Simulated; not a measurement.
Given this structure:

```
CELL_PARAMETERS angstrom
4.25501 0.00000 0.00000
-2.12750 3.68495 0.00000
0.00000 0.00000 65.05764
ATOMIC_POSITIONS crystal
Ge 0.33333 0.66667 0.20819
Ge 0.00000 0.00000 0.26505
Ge 0.33333 0.66667 0.02404
Sb 0.00000 0.00000 0.08492
Sb 0.66667 0.33333 0.14732
Te 0.33333 0.66667 0.11640
Te 0.66667 0.33333 0.05812
Te 0.66667 0.33333 0.23022
Te 0.00000 0.00000 0.00229
Te 0.00000 0.00000 0.17444
Te 0.33333 0.66667 0.28671
Ge 0.00000 0.00000 0.54152
Ge 0.66667 0.33333 0.59838
Ge 0.00000 0.00000 0.35737
Sb 0.66667 0.33333 0.41825
Sb 0.33333 0.66667 0.48065
Te 0.00000 0.00000 0.44973
Te 0.33333 0.66667 0.39145
Te 0.33333 0.66667 0.56355
Te 0.66667 0.33333 0.33562
Te 0.66667 0.33333 0.50777
Te 0.00000 0.00000 0.62004
Ge 0.66667 0.33333 0.87485
Ge 0.33333 0.66667 0.93171
Ge 0.66667 0.33333 0.69070
Sb 0.33333 0.66667 0.75158
Sb 0.00000 0.00000 0.81398
Te 0.66667 0.33333 0.78307
Te 0.00000 0.00000 0.72479
Te 0.00000 0.00000 0.89688
Te 0.33333 0.66667 0.66895
Te 0.33333 0.66667 0.84110
Te 0.66667 0.33333 0.95338
```

Q: Describe what this structure looks like.

A: The stoichiometry is Ge3Sb2Te6. The lattice is rhombohedral (trigonal R) and the space group R3m (No. 160). Atoms per cell: 33 (9 Ge, 6 Sb, 18 Te). Counting contacts within bonding distance, the coordination numbers are Ge 6, Sb 6 and Te 3 to 6 (mean 5.0).

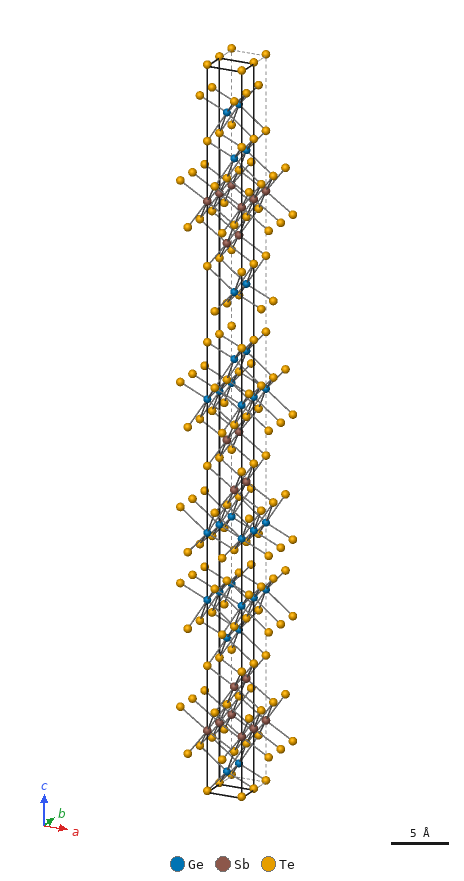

Ball-and-stick representation of a periodic structure, projected slightly off an axis. The drawing covers 1×2×1 cells, and the solid lines enclose one conventional unit cell. Some neighbours outside the box are added.

Source of the structure: a structure listed in the Materials Project. Relaxation method: DFT PBE, scalar-relativistic, plane waves, PAW.
